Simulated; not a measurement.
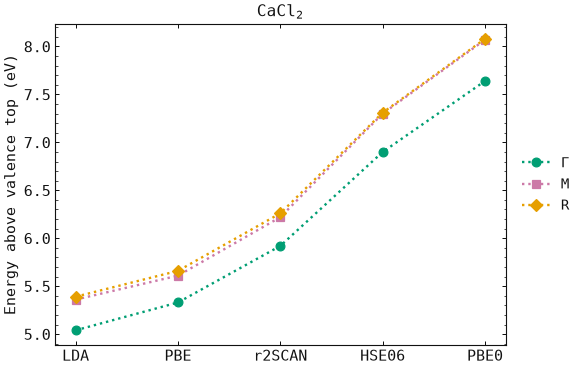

Lowest conduction level at each named k point, counted from the valence-band top at Γ, by several methods on one cell of rutile-type CaCl2, space group P4_2/mnm (No. 136), 6 atoms in the cell, relaxed with r2SCAN; a = 6.405 Å, c = 4.164 Å (tetragonal axes). All runs are without spin-orbit coupling and carry no moments. The names follow the standardised cell of this lattice; in reduced coordinates of the cell that was run, M is (0.5, 0.5, 0) and R is (0, 0.5, 0.5).

### Does HSE06 shift these levels rigidly from PBE?

The shifts are +1.57 eV at Γ, +1.69 eV at M and +1.65 eV at R, and at points that aren't plotted +1.77 eV (Z), +1.65 eV (X) and +1.74 eV (A): over the named points that both runs hold, a spread of 0.20 eV on a mean of 1.68 eV, so one shift describes them only roughly.

### How do the methods rank at Γ?

From low to high: LDA 5.04, PBE 5.33, r2SCAN 5.92, HSE06 6.90, PBE0 7.64 eV.

### Do the methods agree on which of these conduction levels is lowest?

Yes: all put it at Γ.

| method | program | Γ (eV) | M (eV) | R (eV) |
| --- | --- | --- | --- | --- |
| LDA | unnamed code | 5.04 | 5.36 | 5.39 |
| PBE | unnamed code | 5.33 | 5.61 | 5.66 |
| r2SCAN | unnamed code | 5.92 | 6.22 | 6.26 |
| HSE06 | unnamed code | 6.90 | 7.30 | 7.31 |
| PBE0 | unnamed code | 7.64 | 8.07 | 8.08 |

Settings. LDA: built-in PAW set, 4×4×6 k mesh, 420 eV cutoff, fixed occupations. PBE: built-in PAW set, 4×4×6 k mesh, 420 eV cutoff, Fermi-Dirac smearing of 0.02 eV. r2SCAN: built-in PAW set, 4×4×6 k mesh, 500 eV cutoff, fixed occupations. HSE06: built-in PAW set, 2×2×4 k mesh, 420 eV cutoff, fixed occupations. PBE0: built-in PAW set, 2×2×4 k mesh, 420 eV cutoff, fixed occupations.

These are five of the 6 methods that were run on this cell. The cell comes from a database of computed structures, and whether it is the stable form of this composition wasn't checked. LDA, r2SCAN, HSE06 and PBE0: the PAW data sets were made with another functional. LDA, GGA and most meta-GGA functionals understate gaps. HSE06 and PBE0: the k mesh is coarse, so the values aren't converged, least of all with exact exchange. The names follow the standardised cell of this lattice; in reduced coordinates of the cell that was run, Z is (0, 0, 0.5), X is (0, 0.5, 0) and A is (0.5, 0.5, 0.5).

Wall time of the runs with 6 atoms in the input: PBE single point, 3 s on 4 threads; LDA single point, 4.9 s on 2 threads; r2SCAN single point, 5.4 s on 4 threads; HSE06 single point, 34 s on 4 threads; PBE0 single point, 60 s on one NVIDIA H100 GPU, with 2 threads. They ran on 2 to 4 threads of AMD EPYC 7R13 (Zen 3) or Arm Neoverse V1, plus one NVIDIA H100 GPU for one of the runs. Each time covers all that its run computed. The hosts were shared, so the times are rough. The program was a development build.
